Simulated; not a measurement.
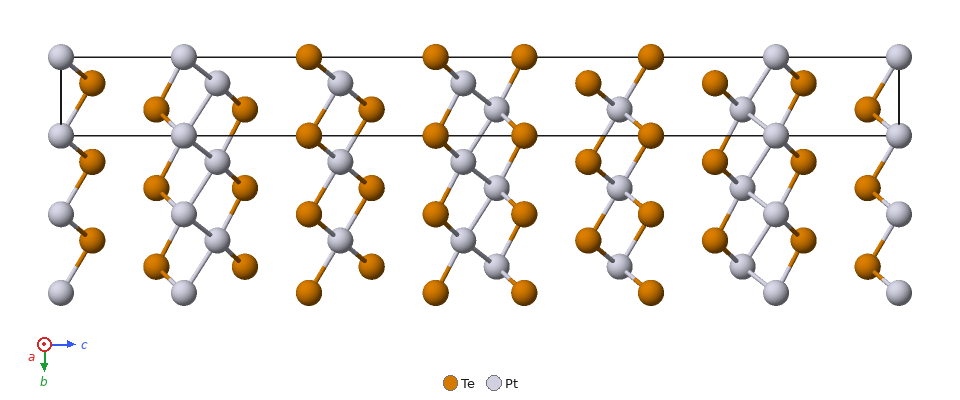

Projection along an edge of the hexagonal mesh, stacking direction c to the right. Every atom sits on one of the three columns of the mesh; call them A, B, C in the order in which they first turn up. The sequence starts with the first layer at or above the cell's origin.

The compound is Te4Pt3 (space group R-3m, No. 166), taken as the end point of a relaxation with the program, DFT r2SCAN, scalar-relativistic, plane waves, PAW.

List the layers of one repeat.

Pt(A) – Te(B) – Te(C) – Pt(A) – Pt(B) – Te(C) – Te(A) – Pt(B) – Te(C) – Te(A) – Pt(B) – Pt(C) – Te(A) – Te(B) – Pt(C) – Te(A) – Te(B) – Pt(C) – Pt(A) – Te(B) – Te(C) (21 layers in 36.99 Å).

The r2SCAN cell relaxation behind this (7 atoms in its input) took 13 min of wall time on 2 threads of Intel Xeon Platinum 8375C (Ice Lake). The host was shared with other jobs. The program was a development build.
